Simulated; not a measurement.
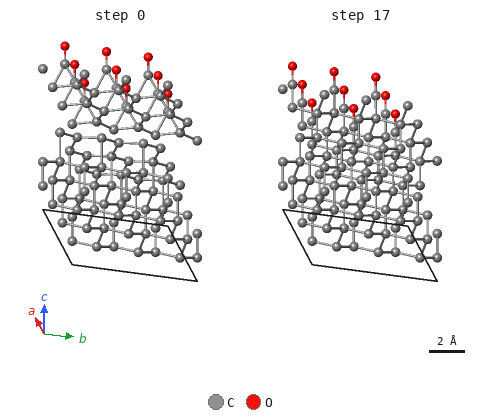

The structure of a slab of composition C₉O (cut from the Fd-3m phase) before (left) and after (right) a constrained relaxation, at one scale.

Style: ball-and-stick. Shown: the 3 × 3 repeat of the cell, outlined in the plane, without the vacuum, from a free direction.

Case: CO put at a bridge C-C site. The slab is the (1 1 1) face of C with CO on it. 4 atoms are held fixed.

The calculation used DFT PBEsol, scalar-relativistic, plane waves, PAW. Settings: plane-wave cutoff 420 eV; k-point mesh 12 × 12 × 1; occupations gaussian; smearing width 0.05 eV; no spin polarisation; dipole correction; atoms relaxed in a fixed cell; force threshold 0.03 eV/Å; at most 70 steps.

**Summarise the run.**

The energy falls by 3.544 eV per cell of the calculation in 17 geometry steps. The largest force component left free by the constraints goes from 4.1 to 0.01 eV/Å. The largest move is that of a C atom, 1.84 Å along the normal (−c). By element the largest moves are C 1.84 Å, O 1.41 Å. The lattice vectors keep their values. Among the contacts that change: C–C 3.351 → 1.542 Å, C–C 1.579 → 2.482 Å, C–C 1.873 → 1.543 Å, C–C 1.577 → 1.470 Å. New near contacts form, among them: C–C (3.35 → 1.54 Å). Bond angles that change, for instance: C–C–C 62.7° → 110.6°, C–C–O 152.6° → 179.9°, C–C–C 120.0° → 108.5°.

Limits of the set-up: the periodic images lie only 2.5 Å apart, so the values are limited by the cell's size.

The PBEsol relaxation behind this (10 atoms in its input) took 3.8 min of wall time on 2 threads of Intel Xeon Platinum 8259CL (Skylake/Cascade Lake), with a peak memory of 0.62 GiB. Command: `dft run input.yaml --threads 2 --pin off --max-ram 5120MiB --backend cpu --events-out ev --progress --plain --runs-dir out`. The host was shared, and the program was a development build.
